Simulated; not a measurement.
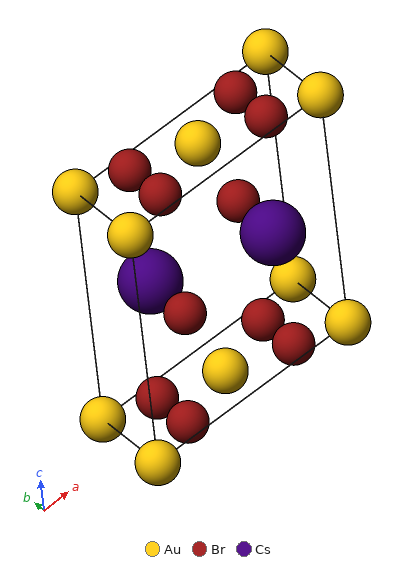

This spheres-only model is shown slightly off an axis. The lines enclose the simulation cell; boundary atoms appear with their images.

```yaml
crystal:
  lattice:
    - [0.00000, 7.71000, 0.00000]
    - [7.71000, 0.00000, 0.00000]
    - [3.85500, 3.85500, -5.61810]
  atoms:
    - { symbol: Au, position: [0.00000, 0.00000, 0.00000] }
    - { symbol: Au, position: [0.50000, 0.50000, 0.00000] }
    - { symbol: Br, position: [0.22200, 0.22200, 0.00000] }
    - { symbol: Br, position: [0.22200, 0.77800, 0.00000] }
    - { symbol: Br, position: [0.77800, 0.77800, 0.00000] }
    - { symbol: Br, position: [0.77800, 0.22200, 0.00000] }
    - { symbol: Br, position: [0.71220, 0.71220, 0.57560] }
    - { symbol: Br, position: [0.28780, 0.28780, 0.42440] }
    - { symbol: Cs, position: [0.75000, 0.25000, 0.50000] }
    - { symbol: Cs, position: [0.25000, 0.75000, 0.50000] }
```

All computed values are from DFT, PAW plane waves, r2SCAN. Settings: E_cut = 500 eV, k-grid 5×5×5, Gaussian smearing of 0.069 eV, no spin polarisation.

**Give the Bader charge of each element.**

Cs +0.87 e; Au +0.27 to +0.47 e; Br -0.47 to -0.38 e.

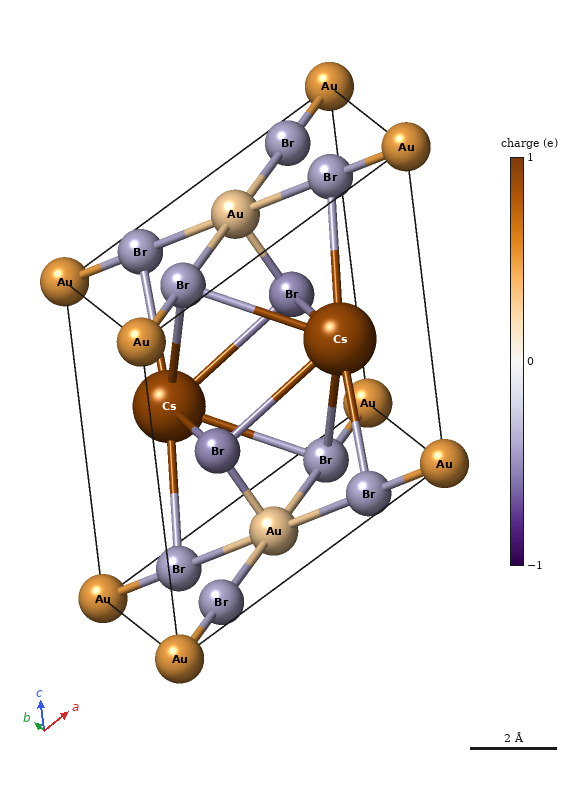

The atoms coloured by those charges.

The picture shows a measured structure from the Crystallography Open Database, scaled to 98.1 % of the listed volume; the geometry isn't optimised. An electronic-structure calculation with the program was run on it.

Cost: the run behind this (10 atoms in its input) took 2.7 min of wall time on one thread (processor not recorded). The program was a development build.
